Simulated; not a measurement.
System: GeSb4Te7.

Space group P-3m1. The cell comes from a database of computed structures, not from a measurement.

```
Ge Sb Te
1.0
     4.28930    0.00000    0.00000
    -2.14465    3.71464    0.00000
     0.00000    0.00000   24.63778
Ge Sb Te
1 4 7
Direct
  0.00000 0.00000 0.50000
  0.66667 0.33333 0.91890
  0.33333 0.66667 0.34975
  0.33333 0.66667 0.08110
  0.66667 0.33333 0.65025
  0.33333 0.66667 0.84973
  0.66667 0.33333 0.15027
  0.00000 0.00000 0.71898
  0.66667 0.33333 0.43139
  0.33333 0.66667 0.56861
  0.00000 0.00000 0.00000
  0.00000 0.00000 0.28102
```

These are results of DFT PBE, scalar-relativistic, plane waves, PAW, not measurements.

Q: What will a map of ρ − Σ ρ(atoms) show?

A: Ge–Te (3.00 Å): Δρ is +0.04 e/Å³ at the midpoint. Sb–Te (3.00 Å): Δρ is +0.07 e/Å³ at the midpoint. Over the whole cell, outside the masked cores, the largest gain, 0.07 e/Å³, lies 1.5 Å from a tellurium nucleus and 1.5 Å from an antimony one, and the largest loss, 0.06 e/Å³, lies 1.0 Å from an antimony nucleus. In all about 0.14 e an atom is rearranged against the free atoms. Bader charges: Ge +0.42, Sb +0.56 and Te −0.47 to −0.32 e.

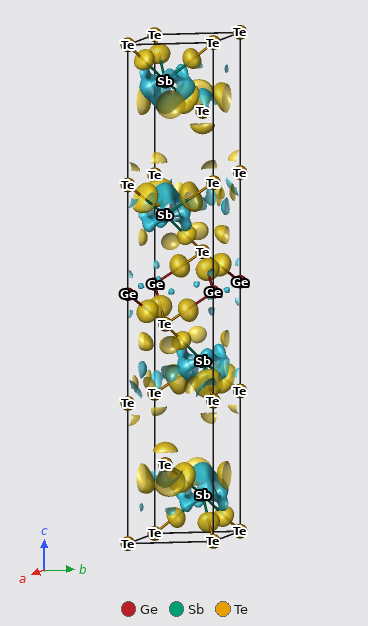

Computed deformation density: yellow surfaces at +0.02 and cyan ones at −0.02 e/Å³, in the conventional cell seen slightly off an axis (the regions close to the nuclei are left out).

Cores are masked to 0.8 Å (Ge), 0.9 Å (Sb) and 0.9 Å (Te).

In a PAW calculation such maps are meaningful between the atoms, not at the nuclei.

Timing: the run behind this (12 atoms in its input) needed 40 s of wall time on 2 threads of Intel Xeon 6975P-C (Granite Rapids), with a peak memory of 1.3 GiB. Launch command: `dft run input.yaml --threads 2 --pin off --max-ram 4096MiB --backend cpu --events-out ev --progress --plain --runs-dir out`. The host was shared, and the program was a development build.
